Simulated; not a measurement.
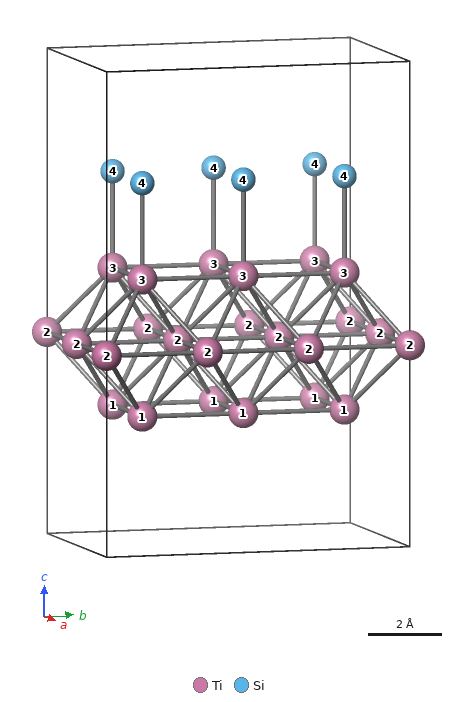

The structure as given in the input (ball-and-stick view of the 2 × 3 repeat of the cell, with the vacuum cut short, seen slightly off an axis; atoms are numbered from 1 in the order of the input). An atom can appear more than once, as a periodic image.

**Single-point calculation of Ti₃Si (part 1 of 2)**

Ti₃Si (slab, 4 atoms in the cell), computed with DFT, PBE, plane waves, PAW, PAW set soft_1, no spin polarisation.

The structure derives from an entry of the Crystallography Open Database. Some settings of this run were made unusual or wrong on purpose. Figures and captions count atoms from 1; the log counts them from 0 in places.

### Input file
```yaml
crystal:
  lattice:
    - [2.9075446931, 0.0, 0.0]
    - [0.0, 2.9075446931, 0.0]
    - [0.0, 0.0, 19.3059825779]
  atoms:
    - { symbol: Ti, position: [0.5, 0.5, 0.2071896617] }
    - { symbol: Ti, position: [0.0, 0.0, 0.3057583565] }
    - { symbol: Ti, position: [0.5, 0.5, 0.4043297225] }
    - { symbol: Si, position: [0.5, 0.5, 0.5431346923] }
basis:
  ecutwfc: 420
kpoints:
  mp_grid: { grid: [1, 1, 1] }
hamiltonian:
  xc: pbe
  pseudopotentials: { kind: paw, paw: { folder: soft_1 } }
scf:
  occupations: { method: gaussian, width: 0.1 }
  max_iter: 80
output:
  forces: true
  eigenvalues: true
efield:
  axis: 3
  dipole_correction: true
  ramp_width: 0.04
```

Run on 1 thread of Arm Neoverse V1, 24 GiB of memory available, shared host.

Launched with:
```bash
dft run input.yaml --threads 1 --pin off --max-ram 3072MiB --backend cpu --events-out ev --progress --plain --runs-dir out
```

### Output
```
Engine: dft, aarch64-unknown-linux-gnu
Pseudopotentials: kind: paw
Pseudopotential: Ti, paw, valence charge 12, recommended cutoff 420 eV (normal), [file]
Pseudopotential: Si, paw, valence charge 4, recommended cutoff 420 eV (normal), [file]
Functional definition: PBE
  parameter kappa = 0.804
  parameter beta = 0.06672455060314922
  exchange = pbe_x(kappa = kappa, mu = beta*pi^2/3)
  correlation = pbe_c(beta = beta)
Crystal: 4 atoms, lattice volume = 163.209 Å³
Basis set: ecut = 420 eV, 3157 PW (Γ), exchange–correlation on 40×40×270 points (8 copies of the dense FFT grid, shifted against one another)
Bands: 24, of which v1, the nominal top of the filled ones, is band 20 counted from 1 (19 counted from 0)
Symmetry: 8 space group operations
Space group: P4mm (ITA 99), of the structure as read, at distance tolerance 5.5e-5 Å
k-points: 1
Non-local potential: Ti, projectors of the file, l = 0: 3, l = 1: 2, l = 2: 3, l = 3: 1
Non-local potential: Si, projectors of the file, l = 0: 2, l = 1: 2, l = 2: 1
PAW form: soft (Blöchl's): semilocal exchange-correlation on the pseudo side does not see the compensation charge
PAW one-centre angular grid: Ti, 590 points (default); XC on 64 Gauss nodes
PAW one-centre angular grid: Si, 110 points (default); XC on 64 Gauss nodes
Initial density: superposition of atomic densities (neutral atoms: chi_scale 0, normalization atom)
Initial wavefunctions: pseudopotential atomic-orbital guess
Functional: x = pbe(κ = 0.804, μ = 0.2195149727645171), c = pbe(β = 0.06672455060314922)
```

Time and hardware: the run behind this (4 atoms in its input) took 2.4 s (wall time) on one thread of Arm Neoverse V1. The machine was shared, and the program was a development build.
